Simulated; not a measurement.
ZrGeSe

Input

```
crystal:
  lattice:
    - [3.5701479878, 0.0, 0.0]
    - [0.0, 3.5701479878, 0.0]
    - [0.0, 0.0, 8.4171362588]
  atoms:
    - { symbol: Zr, position: [0.0, 0.5, 0.2605982718] }
    - { symbol: Zr, position: [0.5, 0.0, 0.7394017282] }
    - { symbol: Ge, position: [0.0, 0.0, 0.0] }
    - { symbol: Ge, position: [0.5, 0.5, 0.0] }
    - { symbol: Se, position: [0.0, 0.5, 0.6202422961] }
    - { symbol: Se, position: [0.5, 0.0, 0.3797577039] }
basis:
  ecutwfc: 420
kpoints:
  mp_grid: { grid: [10, 10, 4] }
hamiltonian:
  xc: pbesol
scf:
  occupations: { method: gaussian, width: 0.1 }
output:
  forces: true
  stress: true
  eigenvalues: true
  write_density: true
  write_potential: true
  elf: true
  volumetric_format: npy
relax:
  adjacent_minimum: "off"
  f_tol: 0.008
  max_steps: 40
  cell: { stress_tol: 0.015, fix: [a, b, gamma] }
```

Launched as:

```sh
dft run input.yaml --threads 1 --pin off --max-ram 2560MiB --backend cpu --events-out ev --progress --plain --runs-dir out
```

Below, planes, directions and counts refer to the conventional cell (a = 3.57 Å, b = 3.57 Å, c = 8.54 Å, α = 90.00°, β = 90.00°, γ = 90.00°).

The fields are those of the run's last geometry, not of the input's.

Space group P4/nmm; changed on purpose from its base cell (biaxial strain in the a-b plane, c and atoms relaxed: -3.0 %); computed pressure about 5 GPa in this cell.

The calculation used DFT PBEsol, scalar-relativistic, plane waves, PAW.

In a PAW calculation such maps are meaningful between the atoms, not at the nuclei.

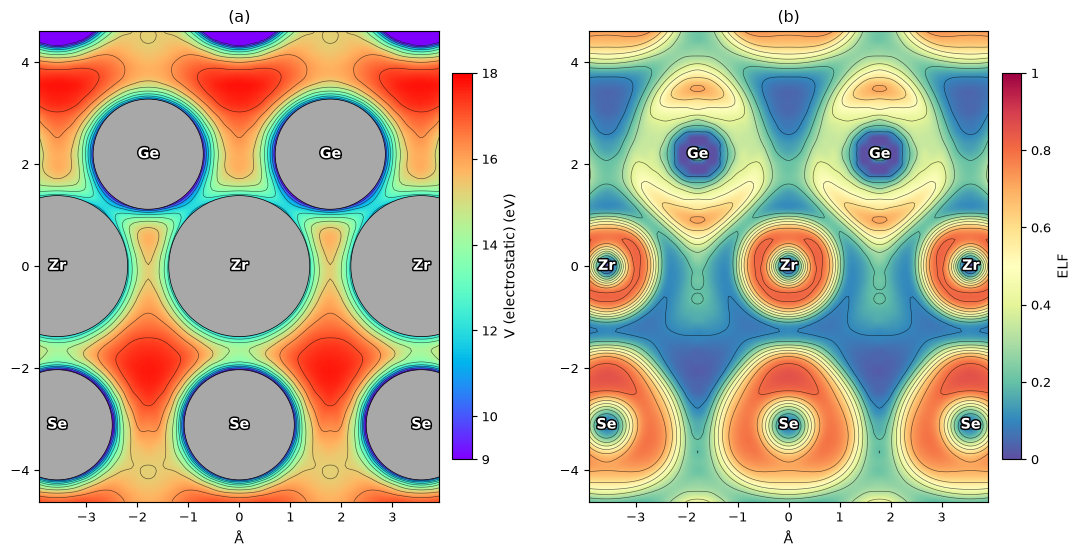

Figure 1. (a) electrostatic potential energy of an electron; (b) ELF on the (010) plane of the conventional cell. Grey discs cover the atomic cores in the potential map.

### What does the map show?

- The plane passes through Zr, Ge and Se nuclei.
- Zr–Ge (2.83 Å): the ELF peaks at about 0.60 in the valence shell of Ge, 1.2 Å from its nucleus, and is about 0.40 at the midpoint.
- Zr–Se (3.11 Å): the ELF is about 0.30 at the midpoint and 0.10 at its lowest between the atoms; no localised pair shows between them.
- The features right at Zr lie inside the PAW spheres, where the map follows smoothed inner orbitals and isn't to be read closely.
- Outside the cores the potential energy rises away from the atoms and is highest about 1.9 Å from the nearest atoms; its zero is arbitrary.

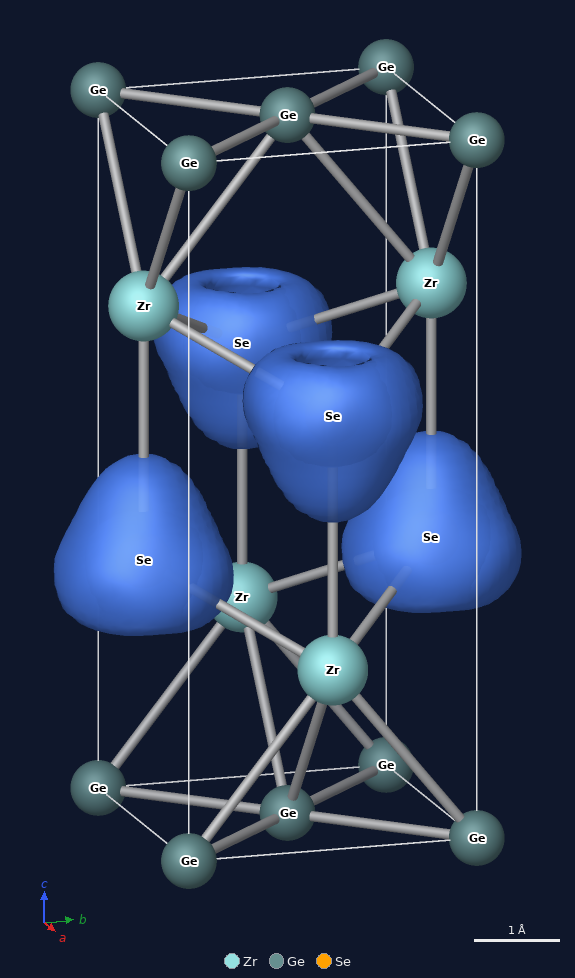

Figure 2. Isosurface of the electron localisation function at 0.75 (blue), seen slightly off an axis. Core shells and regions of very low density are left out. Sticks mark near contacts.

### Describe the localisation domains.

The ELF exceeds this value in two regions wrapped around Se (the valence shell of each), counted in one cell of 6 atoms. Any copies at cell faces, edges or corners count once. Profiles from the grid: Ge–Ge (2.52 Å): the ELF reaches about 0.55 near the midpoint. Zr–Se (2.73 Å): the ELF is about 0.40 at the midpoint.

### Does the calculation make it a metal, or give it a gap?

It has no gap at the Fermi level in this calculation.

The PBEsol cell relaxation behind this (6 atoms in its input) needed 2.7 min of wall time on one thread of Arm Neoverse V1, with a peak memory of 0.57 GiB. The host was shared, so the time is rough. The program was a development build.
